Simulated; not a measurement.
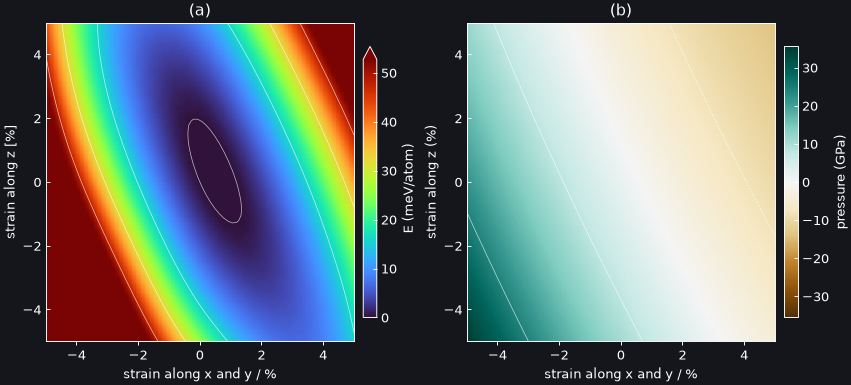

Cu (Fm-3m, No. 225; 1 atom in the cell). The cell is strained homogeneously, by one strain along x and y and another along z, with fractional coordinates fixed (x, y and z along the cube axes). The first coordinate is: strain along x and y; the second: strain along z. Grid: 5 × 5 points. Points are written as (first, second). All energies are given in meV/atom relative to the lowest grid point. The reference cell is the one listed in the database, not relaxed at this level. These are results of an electronic-structure code, DFT PBE, scalar-relativistic, plane waves, PAW, not measurements. Settings: cutoff 420 eV, k-mesh 22×22×22, gaussian smearing 0.15 eV, no spin polarisation.

Panel (a) is the energy; panel (b) is the computed pressure, in GPa.

Drawn: a smooth colour map with a few white contour lines, one colour for all values above the top of the scale. Between grid points the surface is interpolated.

Q: How does the pressure vary over the map, and what is it at the lowest grid point?

A: It runs from −13.5 GPa at (5.0 %, 5.0 %) to 35.5 GPa at (−5.0 %, −5.0 %). At the lowest grid point, (0.0 %, 0.0 %), it is 1.8 GPa.

| strain along z ↓, strain along x and y → | −5.0 | −2.5 | 0.0 | 2.5 | 5.0 |
| --- | --- | --- | --- | --- | --- |
| 5.0 | 11.5 | 2.3 | −4.6 | −9.7 | −13.5 |
| 2.5 | 16.2 | 6.0 | −1.7 | −7.5 | −11.7 |
| 0.0 | 21.7 | 10.4 | 1.8 | −4.8 | −9.7 |
| −2.5 | 28.1 | 15.5 | 5.8 | −1.6 | −7.2 |
| −5.0 | 35.5 | 21.5 | 10.6 | 2.2 | −4.2 |
